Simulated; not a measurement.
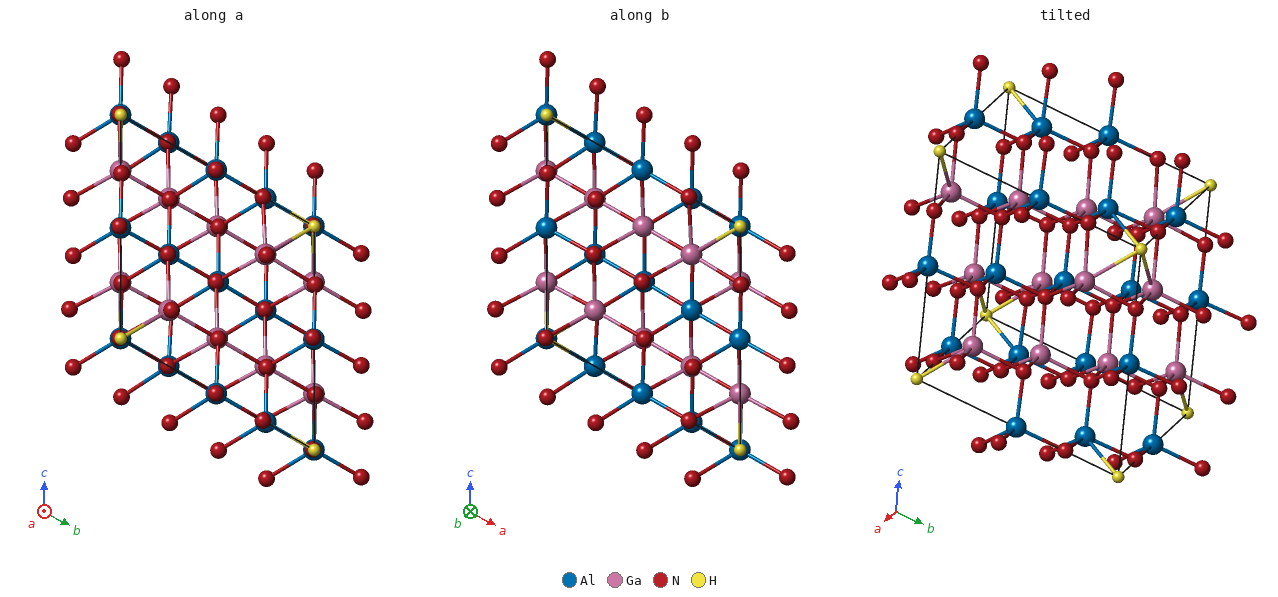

The crystal in a ball-and-stick representation, seen along the a axis, along the b axis and slightly off an axis. The frame is the simulation cell; atoms at its boundary are shown with their periodic copies. Some atoms of the next cells are drawn as well.

Size of the cell: a = 7.751 Å, b = 7.751 Å, c = 7.751 Å, α = 109.37°, β = 109.37°, γ = 109.68°.

A stick is drawn for Al–H up to 2.33 Å, Al–N up to 2.40 Å, Ga–H up to 2.33 Å, Ga–N up to 2.47 Å (cut-off distances).

The composition is Al8Ga8HN16.

> To which atoms is each N bonded?

Each N has two Al and two Ga in a tetrahedral arrangement (about 1.9 Å to Al, 2.0 Å to Ga).

> How far does the bonding extend?

The bonds build a three-dimensional framework.

The model was built from a structure listed in the Materials Project, repeated into a supercell with a point defect put in. The atoms were relaxed in a fixed cell with DFT PBE, scalar-relativistic, plane waves, PAW.

The PBE relaxation behind this (33 atoms in its input) needed 68 s of wall time on 4 threads of Intel Xeon at 2.6 GHz (Ice Lake), with a peak memory of 1.4 GiB. The host was shared, so the time is rough. The program was a development build.
